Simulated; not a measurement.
The input:

```
crystal:
  lattice:
    - [6.8845805077, 0.0, 0.0]
    - [0.0, 6.8845805077, 0.0]
    - [0.0, 0.0, 6.8845805077]
  atoms:
    - { symbol: K, position: [0.7140575905, 0.6315155857, 0.3869018737] }
    - { symbol: K, position: [0.0984492986, 0.8238355334, 0.1226127454] }
    - { symbol: K, position: [0.1446441507, 0.5565545869, 0.748101877] }
    - { symbol: La, position: [0.5510457988, 0.1141371884, 0.4930004062] }
    - { symbol: La, position: [1.0234829006, 0.0613529533, 0.6461477714] }
    - { symbol: La, position: [0.6555937229, 0.5341588524, 0.8801460342] }
    - { symbol: O, position: [0.8410298642, 0.8073542177, 0.7274489372] }
    - { symbol: O, position: [0.5741176673, 0.2454335558, 0.1468030148] }
    - { symbol: O, position: [0.9127195598, 0.4990248042, 0.0792836661] }
    - { symbol: O, position: [0.8471378356, 1.0008033745, 0.3513276133] }
    - { symbol: O, position: [0.7995591631, 0.3146172672, 0.6357902549] }
    - { symbol: O, position: [0.1956500834, 0.1469340965, 0.3183745973] }
    - { symbol: O, position: [0.4209228161, 0.6314645353, 0.0945377227] }
    - { symbol: O, position: [0.3527549035, 0.9106732869, 0.7031758343] }
    - { symbol: O, position: [0.3992001331, 0.295123048, 0.7517771482] }
    - { symbol: Pd, position: [0.4561878382, 0.0695690702, 0.9266241879] }
    - { symbol: Pd, position: [0.9434389699, 0.2502450565, 0.2165689109] }
    - { symbol: Pd, position: [0.3153328862, 0.3829072288, 0.2083621502] }
basis:
  ecutwfc: 420
kpoints:
  mp_grid: { grid: [2, 2, 2] }
hamiltonian:
  xc: pbe
scf:
  occupations: { method: gaussian, width: 0.05 }
  n_extra_bands: 126
output:
  forces: true
  stress: true
  eigenvalues: true
  populations: true
  dos: { projected: true, de: 0.05 }
  bader: true
  write_density: true
  write_potential: true
  elf: true
  volumetric_format: npy
```

Launched with:
```bash
dft run input.yaml --threads 8 --pin off --max-ram 14336MiB --backend cpu --events-out ev --progress --plain --runs-dir out
```

What Bader charges does it give?

The Bader charges are La from +1.96 to +2.03 e, K +0.80 e, Pd from +0.58 to +0.66 e and O from −1.33 to −0.97 e. Summed over the cell, La gives up most (6.0 e) and O takes most (10.2 e). The charges of the O atoms differ by up to 0.35 e, so they sit on unlike sites.

The atoms aren't at rest in this cell (largest force 1.2 eV/Å), so the relaxed material can differ.

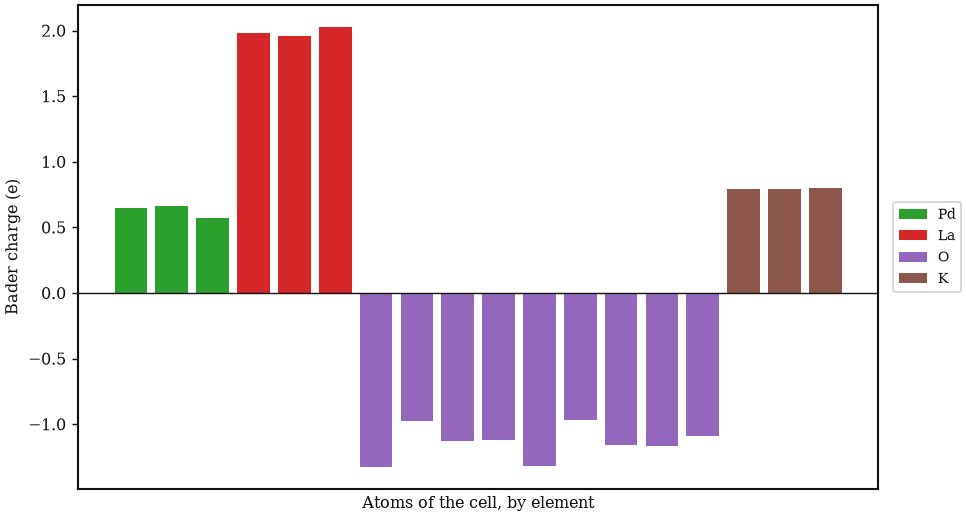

Bader charges of the atoms (positive: electrons lost).

Timing: the PBE single point behind this (18 atoms in its input) needed 25 s on 8 threads of Arm Neoverse V1, with a peak memory of 2.1 GiB. The host was shared, so the time is rough. The program was a development build.
